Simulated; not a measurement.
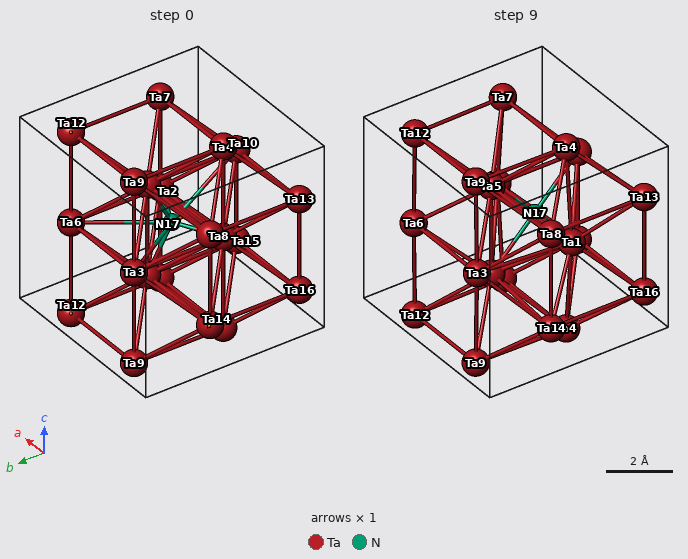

The structure of a defect cell of composition Ta₁₆N before (left) and after (right) a relaxation, at one scale. The orange arrows give the displacements, at their true length.

A ball-and-stick model of the cell of the calculation (origin shifted), seen from a free direction.

Case: N interstitial, charge +0, atoms relaxed.

Theory: DFT PBE, scalar-relativistic, plane waves, PAW. Settings: plane-wave cutoff 420 eV; k-point mesh 4 × 4 × 4; occupations gaussian; smearing width 0.1 eV; mesh shifted by (0.5, 0.5, 0.5); no spin polarisation; atoms relaxed in a fixed cell; force threshold 0.02 eV/Å; at most 60 steps.

### Describe what moved and what it gained.

The largest move is that of the N atom, 0.78 Å roughly along −b. Largest moves by element: N 0.78 Å, Ta 0.31 Å. The cell doesn't change. Among the contacts that change: N–Ta 2.933 → 3.714 Å, N–Ta 3.002 → 2.270 Å, N–Ta 2.972 → 2.270 Å, N–Ta 3.069 → 3.714 Å. Among the angles between lasting bonds that change: Ta–N–Ta 127.1° → 180.0°, Ta–N–Ta 125.9° → 90.0°, Ta–N–Ta 149.2° → 180.0°. Over 8 accepted moves (9 points after the start) the energy falls by 3.066 eV per cell of the calculation. Largest force component: 8.4 eV/Å at the start, 0.0085 eV/Å at the end. 1 step only repeated the SCF at the same geometry. The run took 13 min on 4 threads of Intel(R) Xeon(R) Processor @ 2.50GHz (Skylake/Cascade Lake) (shared host), peak memory 1.6 GiB.

Limits of the set-up: the cell has an odd number of electrons but was run without spin polarisation; the periodic images lie only 6.6 Å apart, so the values are limited by the cell's size.
